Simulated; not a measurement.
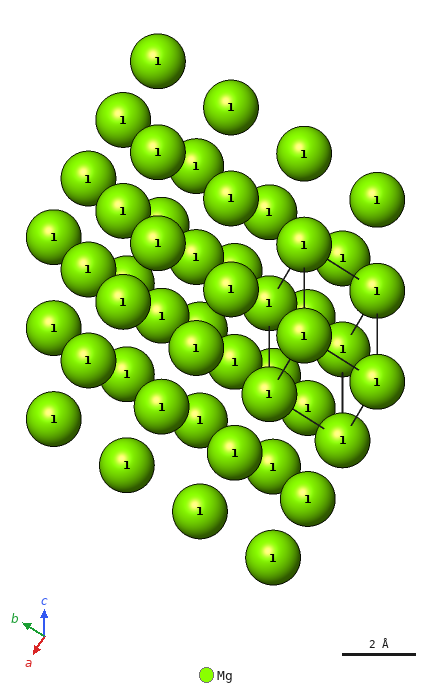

The starting point is a symmetric starting cell of Mg. Style: spheres-only. Shown: the cell of the calculation, repeated 3 × 3 × 2 with one cell outlined, from a free direction.

The calculation used an electronic-structure code, DFT PBE, scalar-relativistic, plane waves, PAW. (plane-wave cutoff 420 eV; k-point mesh 15 × 15 × 14; occupations gaussian; smearing width 0.1 eV; no spin polarisation)

Now this is done to it. The cell is strained by −9.7 % along c and −0.7 % across it (volume −11.0 %), the atoms keeping their fractional coordinates. No relaxation follows. The starting cell wasn't computed here and needn't be at equilibrium, so the pressure needn't be due to the change alone.

Predict the response.

The pressure is 5.6 GPa (not all of it need come from the change, since the unchanged cell can be under pressure at this level too). The principal stresses (compression positive) are 11.8 GPa along c and 2.5 GPa across it. All forces vanish by symmetry. Some distances before and after: Mg–Mg 3.049 → 2.749 to 3.029 Å. The space group stays P6/mmm (No. 191).

Drawn alike, the variant:

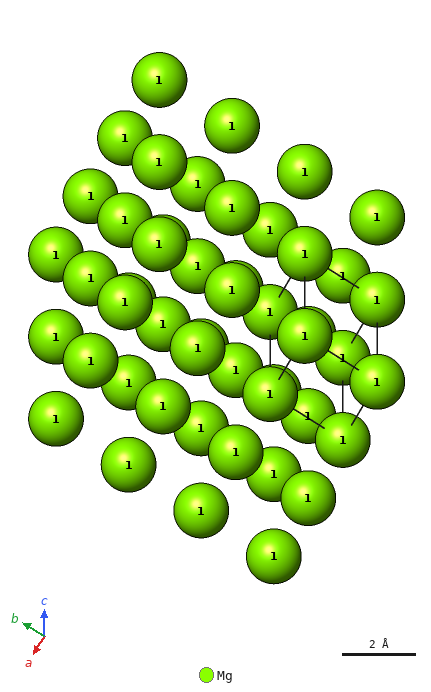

Timing: the PBE single point behind this took 6.4 s of wall time on one thread (processor not recorded). The command was `dft run input.yaml --threads 1 --pin off --max-ram 1331MiB --backend cpu --events-out ev --progress --plain --runs-dir out`. The program was a development build.
